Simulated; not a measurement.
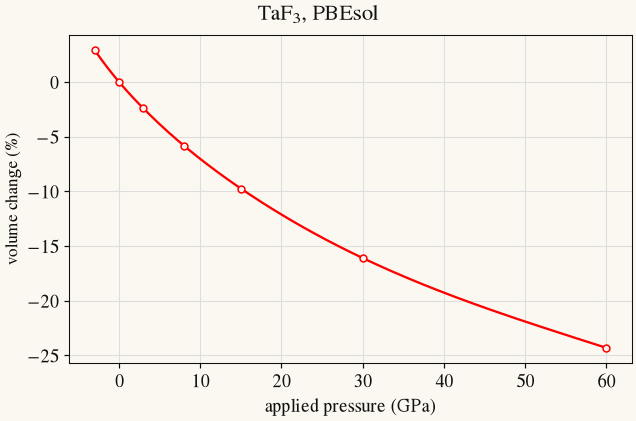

Plotted: volume change against applied pressure for TaF₃, space group Pm-3m (No. 221).

Starting cell:
```cif
data_structure
_symmetry_space_group_name_H-M 'P 1'
_symmetry_Int_Tables_number 1
_cell_length_a 4.0755
_cell_length_b 4.0755
_cell_length_c 4.0755
_cell_angle_alpha 90.000
_cell_angle_beta 90.000
_cell_angle_gamma 90.000
_cell_volume 67.69
loop_
_atom_site_label
_atom_site_type_symbol
_atom_site_fract_x
_atom_site_fract_y
_atom_site_fract_z
_atom_site_occupancy
Ta1 Ta 0.00000 0.00000 0.00000 1
F1 F 0.50000 0.00000 0.00000 1
F2 F 0.00000 0.50000 0.00000 1
F3 F 0.00000 0.00000 0.50000 1
```

Method: volume, enthalpy and cell of a crystal along a series of hydrostatic pressures at zero temperature, keeping its symmetry; changes are against the given cell; the k mesh follows the cell and the gap; plane waves with PAW datasets, Γ-centred k mesh; energies extrapolated to zero smearing. Level: PBEsol, no spin polarisation.

```tsv
setting	value
wave cutoff	420 eV
occupations	Gaussian
k mesh at zero pressure	10×10×10
smearing width at zero pressure	0.1 eV
```

From this curve and the settings, what does the calculation give for the change of a and enthalpy change at the same points?

The change of a falls from 0.96 % at applied pressure −3 GPa to −8.86 % at 60 GPa. The enthalpy change rises from −0.32 eV/atom at applied pressure −3 GPa to 5.40 eV/atom at 60 GPa.

| applied pressure (GPa) | change of a (%) | enthalpy change (eV/atom) |
| --- | --- | --- |
| −3 | 0.96 | −0.32 |
| 0 | 0.00 | 0.00 |
| 3 | −0.81 | 0.31 |
| 8 | −1.98 | 0.82 |
| 15 | −3.36 | 1.50 |
| 30 | −5.68 | 2.88 |
| 60 | −8.86 | 5.40 |

Timing: 7 timed runs behind this (inputs of 4 atoms) needed 11 to 34 s of wall time each (median 14 s), on one thread of Arm Neoverse V1. Of these: PBEsol cell relaxation, 18 s. Launch command of the longest: `dft run input.yaml --threads 1 --pin off --max-ram 2560MiB --backend cpu --events-out ev --progress --plain --runs-dir out`. The hosts were shared, so the times are rough. The program was a development build.
